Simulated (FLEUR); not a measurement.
**Energy of TiPd along an even scaling of the cell**

System: TiPd (Pm-3m, 2 atoms in the cell).
Method: Kohn-Sham DFT of a periodic cell, SCAN, all-electron, no spin polarisation (FLEUR MaX-R8.1 (later development tree)).

The 5 runs differ only in the geometry, by an even scaling of the cell at fixed fractional positions. The structure derives from an entry of the Crystallography Open Database.

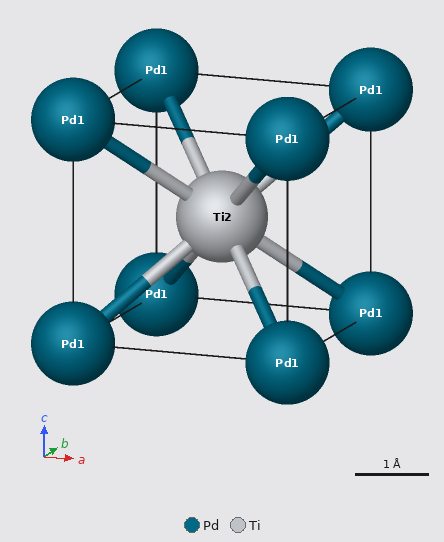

Figure 1. The structure of run 3 (ball-and-stick view of the cell of the calculation, seen slightly off an axis; atoms are numbered from 1 in the order of the input).

**Input of run 3**
```
<?xml version="1.0" encoding="UTF-8" standalone="no"?>
<fleurInput fleurInputVersion="0.39">
   <comment>
      TiPd                                                                                                
   </comment>
   <calculationSetup>
      <cutoffs Kmax="4.56" Gmax="14.1" GmaxXC="14.1" numbands="0"/>
      <scfLoop itmax="80" minDistance="0.0001" maxIterBroyd="30" imix="Anderson" alpha="0.05" precondParam="0.0" spinf="2.0" sdNocoIR="T"/>
      <coreElectrons ctail="F" frcor="F" kcrel="0" coretail_lmax="0"/>
      <xcFunctional name="LibXC" relativisticCorrections="F">
         <LibXCName exchange="mgga_x_scan" correlation="mgga_c_scan"/>
         <AuxGGA exchange="117" correlation="130"/>
      </xcFunctional>
      <magnetism jspins="1"/>
      <soc l_soc="F" theta="0.0" phi="0.0" spav="F"/>
      <expertModes spex="0" secvar="F"/>
      <geometryOptimization l_f="F" forcealpha="1.0" forcemix="BFGS" epsdisp="0.00001" epsforce="0.00001"/>
      <ldaU l_linMix="F" mixParam="0.05" spinf="1.0"/>
   </calculationSetup>
   <cell>
      <bzIntegration valenceElectrons="30.0" mode="hist" fermiSmearingEnergy="0.00183747">
         <kPointListSelection listName="default-1"/>
         <!-- k-points included here -->
         <xi:include xmlns:xi="http://www.w3.org/2001/XInclude" href="kpts.xml"> </xi:include>
      </bzIntegration>
      <!-- symmetry operations included here -->
      <xi:include xmlns:xi="http://www.w3.org/2001/XInclude" href="sym.xml"> </xi:include>
      <bulkLattice scale="1.0000000000">
         <bravaisMatrix>
            <row-1>    6.0093290762280001     0.0000000000000000     0.0000000000000000</row-1>
            <row-2>    0.0000000000000000     6.0093290762280001     0.0000000000000000</row-2>
            <row-3>    0.0000000000000000     0.0000000000000000     6.0093290762280001</row-3>
         </bravaisMatrix>
      </bulkLattice>
   </cell>
   <atomSpecies>
      <species name="Palladium (Pd)" element="Pd" atomicNumber="46">
         <mtSphere radius="2.53" gridPoints="863" logIncrement="0.015"/>
         <atomicCutoffs lmax="10" lnonsphr="10"/>
         <electronConfig flipSpins="F">
            <coreConfig>(1s1/2) (2s1/2) (2p1/2) (2p3/2) (3s1/2) (3p1/2) (3p3/2) (3d3/2) (3d5/2)</coreConfig>
            <valenceConfig>(4s1/2) (4p1/2) (4p3/2) (5s1/2) (4d3/2) (4d5/2)</valenceConfig>
            <stateOccupation state="(5s1/2)" spinUp="0.500000" spinDown="0.500000"/>
            <stateOccupation state="(4d3/2)" spinUp="1.800000" spinDown="1.800000"/>
            <stateOccupation state="(4d5/2)" spinUp="2.700000" spinDown="2.700000"/>
         </electronConfig>
         <energyParameters s="5" p="5" d="4" f="4"/>
         <lo type="SCLO" l="0" n="4" eDeriv="0"/>
         <lo type="SCLO" l="1" n="4" eDeriv="0"/>
         <lo type="SCLO" l="1" n="4" eDeriv="1"/>
         <lo type="SCLO" l="2" n="4" eDeriv="2"/>
         <lo type="SCLO" l="3" n="4" eDeriv="2"/>
      </species>
      <species name="Titanium (Ti)" element="Ti" atomicNumber="22">
         <mtSphere radius="2.15" gridPoints="731" logIncrement="0.016"/>
         <atomicCutoffs lmax="9" lnonsphr="9"/>
         <electronConfig flipSpins="F">
            <coreConfig>(1s1/2) (2s1/2) (2p1/2) (2p3/2)</coreConfig>
            <valenceConfig>(3s1/2) (3p1/2) (3p3/2) (4s1/2) (3d3/2) (3d5/2)</valenceConfig>
            <stateOccupation state="(3d3/2)" spinUp="0.400000" spinDown="0.400000"/>
            <stateOccupation state="(3d5/2)" spinUp="0.600000" spinDown="0.600000"/>
         </electronConfig>
         <energyParameters s="4" p="4" d="3" f="4"/>
         <lo type="SCLO" l="0" n="3" eDeriv="0"/>
         <lo type="SCLO" l="1" n="3" eDeriv="0"/>
         <lo type="SCLO" l="1" n="3" eDeriv="1"/>
         <lo type="SCLO" l="2" n="3" eDeriv="2"/>
         <lo type="SCLO" l="3" n="4" eDeriv="2"/>
      </species>
   </atomSpecies>
   <atomGroups>
      <atomGroup species="Palladium (Pd)">
         <relPos label="                   1">.0000000000 .0000000000 .0000000000</relPos>
         <force calculate="T" relaxXYZ="TTT"/>
      </atomGroup>
      <atomGroup species="Titanium (Ti)">
         <relPos label="                   2">1.000/2.000 1.000/2.000 1.000/2.000</relPos>
         <force calculate="T" relaxXYZ="TTT"/>
      </atomGroup>
   </atomGroups>
   <output dos="F" band="F" slice="F">
      <checks vchk="F" cdinf="F"/>
      <bandDOS minEnergy="-.5*Htr" maxEnergy="0.5*Htr" sigma="0.015" storeEVData="T"/>
      <vacuumDOS vacdos="F" integ="F" star="F" nstars="0" locx1="0.0" locy1="0.0" locx2="0.0" locy2="0.0" nstm="0" tworkf="0.0"/>
      <unfoldingBand unfoldBand="F" supercellX="1" supercellY="1" supercellZ="1"/>
      <plotting iplot="0" polar="F">
         <plot TwoD="T" vec1="  1.0  0.0  0.0" vec2="  0.0  1.0  0.0" vec3="  0.0  0.0  1.0" zero="  0.0  0.0  0.0" file="plot"/>
      </plotting>
      <chargeDensitySlicing numkpt="0" minEigenval="0.0" maxEigenval="0.0" nnne="0" pallst="F"/>
      <specialOutput eonly="F"/>
      <moessbauerParams electricFieldGradient="T" isomerShift="T" coreHyperfine="T" valenceHyperfine="T"/>
      <magneticCircularDichroism mcd="F" energyLo="-10.0" energyUp="0.0"/>
   </output>
  <!-- We include the file relax.xml here to enable relaxations (see documentation) -->
  <xi:include xmlns:xi="http://www.w3.org/2001/XInclude" href="relax.xml"> <xi:fallback/> </xi:include>
</fleurInput>
```

Command:
```bash
inpgen -f crystal.txt -profile fastHighL; fleur_MPI
```

Run 2 has the same physical settings and fractional positions; its lattice vectors (Å) are:
```
   3.137022    0.000000    0.000000
   0.000000    3.137022    0.000000
   0.000000    0.000000    3.137022
```

**Results, with one run withheld**

```csv
run,volume per atom (Å³),"free energy per atom, from the lowest run given (meV)"
1,15.114,0.00
2,15.436,?
3,16.079,4.75
4,16.722,39.06
5,17.043,63.52
```

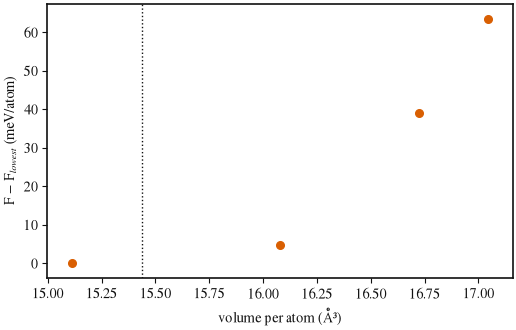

Figure 2. Free energy per atom of the runs given; the dotted line marks run 2.

Fit the runs given and predict run 2.

A quadratic polynomial in V^(−2/3) (the Birch–Murnaghan form), fitted to the 4 runs given, misses them by at most 0.08 meV per atom. With x = V^(−2/3) − 0.15612 Å⁻², it reads F = 10.025 − 6745.7 x + 7.2352e+05 x² (meV per atom). At run 2 it gives −5.50 meV per atom, and the run itself gives −5.57. The fit has its minimum at 15.511 Å³ per atom, where V d²F/dV² gives 172 GPa: the bulk modulus at this level, since symmetry fixes the shape and the positions.

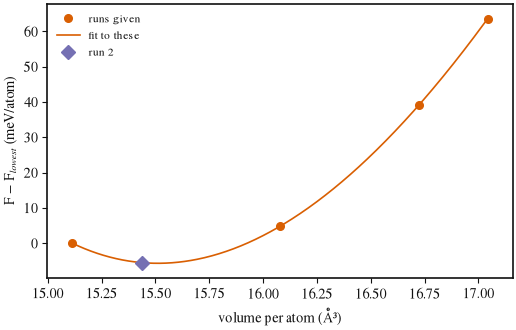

Figure 3. The fit and the withheld run.

**End of the output (run 2)**
```
[...]
The functional 'Perdew, Burke & Ernzerhof' is a correlation functional, it belongs to the 'GGA' family and is defined in the reference(s):
[1] J. P. Perdew, K. Burke, and M. Ernzerhof.,  Phys. Rev. Lett. 77, 3865 (1996)
[2] J. P. Perdew, K. Burke, and M. Ernzerhof.,  Phys. Rev. Lett. 78, 1396 (1997)
 Using same functional for VXC and EXC

 Iteration:    15   Distance:       0.00078229 me/bohr^3
The functional 'Hammer, Hansen, and Norskov' is an exchange functional, it belongs to the 'GGA' family and is defined in the reference(s):
[1] B. Hammer, L. B. Hansen, and J. K. Nørskov.,  Phys. Rev. B 59, 7413 (1999)
The functional 'Perdew, Burke & Ernzerhof' is a correlation functional, it belongs to the 'GGA' family and is defined in the reference(s):
[1] J. P. Perdew, K. Burke, and M. Ernzerhof.,  Phys. Rev. Lett. 77, 3865 (1996)
[2] J. P. Perdew, K. Burke, and M. Ernzerhof.,  Phys. Rev. Lett. 78, 1396 (1997)
 Using same functional for VXC and EXC

 Iteration:    16   Distance:       0.00040532 me/bohr^3
The functional 'Hammer, Hansen, and Norskov' is an exchange functional, it belongs to the 'GGA' family and is defined in the reference(s):
[1] B. Hammer, L. B. Hansen, and J. K. Nørskov.,  Phys. Rev. B 59, 7413 (1999)
The functional 'Perdew, Burke & Ernzerhof' is a correlation functional, it belongs to the 'GGA' family and is defined in the reference(s):
[1] J. P. Perdew, K. Burke, and M. Ernzerhof.,  Phys. Rev. Lett. 77, 3865 (1996)
[2] J. P. Perdew, K. Burke, and M. Ernzerhof.,  Phys. Rev. Lett. 78, 1396 (1997)
 Using same functional for VXC and EXC

 Iteration:    17   Distance:       0.00015594 me/bohr^3
The functional 'Hammer, Hansen, and Norskov' is an exchange functional, it belongs to the 'GGA' family and is defined in the reference(s):
[1] B. Hammer, L. B. Hansen, and J. K. Nørskov.,  Phys. Rev. B 59, 7413 (1999)
The functional 'Perdew, Burke & Ernzerhof' is a correlation functional, it belongs to the 'GGA' family and is defined in the reference(s):
[1] J. P. Perdew, K. Burke, and M. Ernzerhof.,  Phys. Rev. Lett. 77, 3865 (1996)
[2] J. P. Perdew, K. Burke, and M. Ernzerhof.,  Phys. Rev. Lett. 78, 1396 (1997)
 Using same functional for VXC and EXC

 Iteration:    18   Distance:       0.00002058 me/bohr^3

 ********************************************************************
 Run finished successfully
 Stop message:
   all done
 ********************************************************************
```

Time and hardware: 5 timed runs behind this (SCAN equation of state; inputs of 2 atoms) took 50 to 71 s of wall time each (median 60 s), on one thread of Arm Neoverse V2. The hosts were shared with other jobs.
